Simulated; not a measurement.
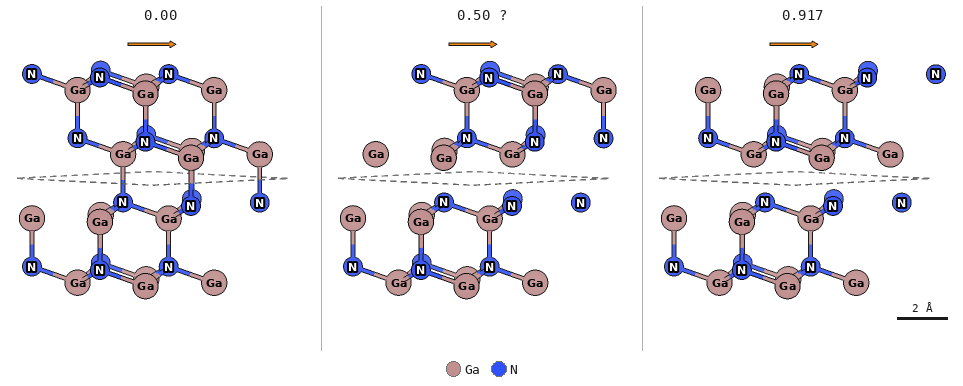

Crystalline GaN (F-43m): the crystal above a cut along the (1 −1 1) plane of the conventional cell (between a plane of N below and one of Ga above, 1.97 Å apart) is slid rigidly by fractions of an in-plane lattice vector 5.57 Å long (a generalised stacking fault). One cut stands in each cell, which starts 7.9 Å high; nothing is relaxed, and the dashed outline marks the cut, the arrow on top the direction of slip. A ball-and-stick model of the layers on both sides of the cut, seen from the side, nearly along the cut plane.

Theory: DFT PBE, scalar-relativistic, plane waves, PAW. Set-up: plane-wave cutoff 420 eV; k-point mesh 10 × 10 × 4; occupations gaussian; smearing width 0.05 eV; no spin polarisation. Energies (free energies at the smearing named) are counted from the relaxed crystal.

```csv
slip (fraction of the lattice vector),γ (mJ/m²)
0.0000,0
0.0833,371
0.1667,1498
0.2500,2867
0.3333,3474
0.4167,3024
0.5000,?
0.5833,2051
0.6667,2085
0.7500,1842
0.8333,1087
0.9167,310
```

> Fill in the missing row.

A straight line between the two neighbours gives 2538 mJ/m². A cubic through the four nearest rows (0.3333, 0.4167, 0.5833, 0.6667) gives, with Lagrange weights, (−0.1664)(3474) + (0.6664)(3024) + (0.6664)(2051) + (−0.1664)(2085) = 2457 mJ/m². The calculation gives 2336 mJ/m², so the cubic is 121 mJ/m² too high and the straight line 202 mJ/m² too high, as the curve bends upwards here.

The whole profile:

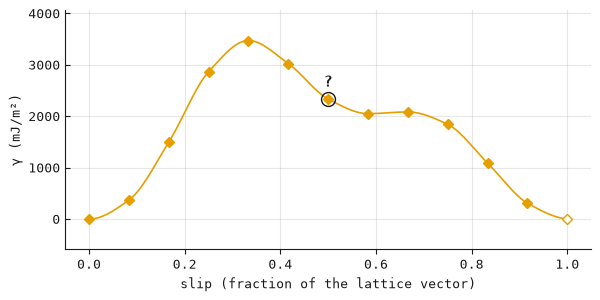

Timing: 12 of the runs behind this (PBE single point; inputs of 6 atoms) needed 5 to 13 s of wall time each (median 9 s), on 2 threads of Arm Neoverse V2. Launch command: `dft run input.yaml --threads 2 --pin off --max-ram 5120MiB --backend cpu --events-out ev --progress --plain --runs-dir out`. The hosts were shared with other jobs. The program was a development build.
